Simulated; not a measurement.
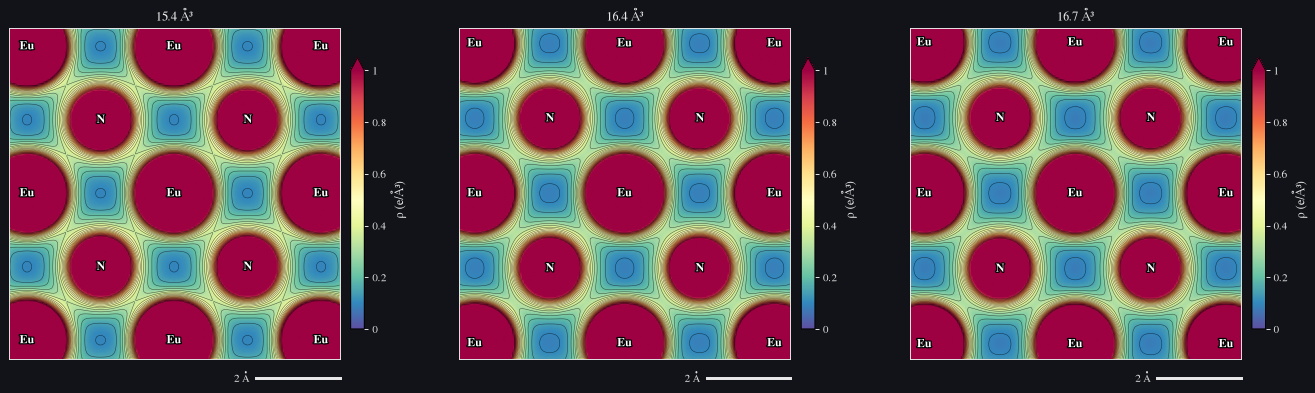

EuN. The valence charge density (pseudo) of cells scaled evenly to different volumes (given per atom above each panel), on the (110) plane of each (indices in the axes of the cell below), at one length scale and on one colour scale.

No Hubbard U on the f states and no spin–orbit coupling; spin-polarised.

These are results of an electronic-structure code, Kohn-Sham DFT of a periodic cell, PBE, built-in PAW, not measurements.

In a PAW calculation such maps are meaningful between the atoms, not at the nuclei.

The largest cell:

```cif
data_structure
_symmetry_space_group_name_H-M 'P 1'
_symmetry_Int_Tables_number 1
_cell_length_a 3.6150
_cell_length_b 3.6150
_cell_length_c 3.6150
_cell_angle_alpha 60.000
_cell_angle_beta 60.000
_cell_angle_gamma 60.000
_cell_volume 33.40
loop_
_atom_site_label
_atom_site_type_symbol
_atom_site_fract_x
_atom_site_fract_y
_atom_site_fract_z
_atom_site_occupancy
Eu1 Eu 0.00000 0.00000 0.00000 1
N1 N 0.50000 0.50000 0.50000 1
```

| volume (Å³/atom) | Eu–N contact in the plane (Å) | ρ at its midpoint (e/Å³) | pressure (GPa) | largest moment (μB) | 
| --- | --- | --- | --- | --- |
| 15.44 | 2.490 | 0.368 | 4.7 | 6.13 | 
| 15.76 | 2.507 | ? | ? | ? | 
| 16.39 | 2.540 | 0.331 | −2.5 | 6.18 | 
| 16.70 | 2.556 | 0.320 | −4.4 | 6.20 | 

Q: Estimate the missing row, and compare with the calculation.

A: Over the known rows ln ρ falls by 2.12 per Å of Eu–N distance (a least-squares line), which gives 0.355 e/Å³ at 2.507 Å; the calculation gives 0.355 e/Å³. For the pressure, a straight line in volume between the neighbouring rows gives 2.3 GPa; the calculation gives 2.0. For the largest moment, a straight line in volume between the neighbouring rows gives 6.15 μB; the calculation gives 6.15.

Cost: 4 timed runs behind this (PBE single point; inputs of 2 atoms) took 2.9 to 3.1 s of wall time each, on 2 threads of Arm Neoverse V1. Launch command: `dft run input.yaml --threads 2 --pin off --max-ram 5120MiB --backend cpu --events-out ev --progress --plain --runs-dir out`. The hosts were shared with other jobs. The program was a development build.
